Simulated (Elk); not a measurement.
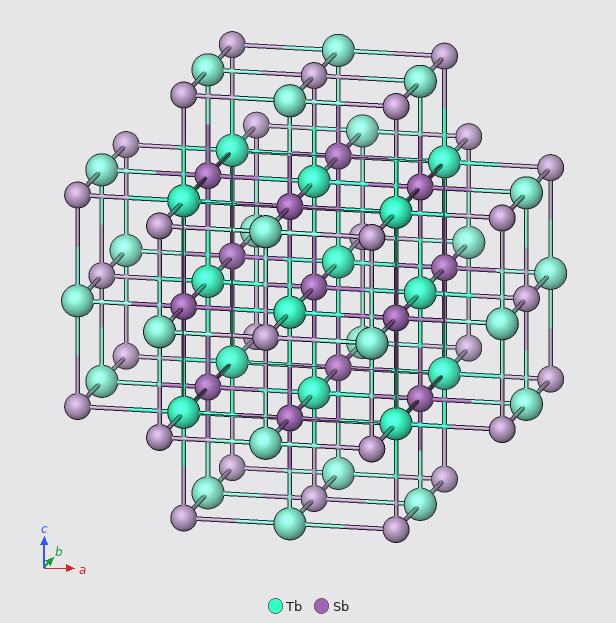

Figure: ball-and-stick view slightly off an axis. The frame is the conventional unit cell; atoms at its boundary are shown with their periodic copies. Bonded atoms from the next cells complete the picture, in fainter colours.

Cell dimensions are a = 6.18 Å, b = 6.18 Å, c = 6.18 Å, α = 90.00°, β = 90.00°, γ = 90.00°.

What ratio of elements does the structure have?

TbSb. The cell holds 4 Tb, 4 Sb, counting shared atoms by their share.

How many neighbours does Sb have, and of what kind?

Each Sb has six Tb in an octahedral arrangement at about 3.1 Å.

Describe the connectivity.

The bonds build a three-dimensional framework.

The structure comes from a structure as deposited in the Crystallography Open Database. Earlier steps of the study may have refined or changed the cell and positions. It was set up as input for a calculation with Elk.

The Elk run behind this (2 atoms in its input) lasted 46 s of wall time on one thread (processor not recorded).
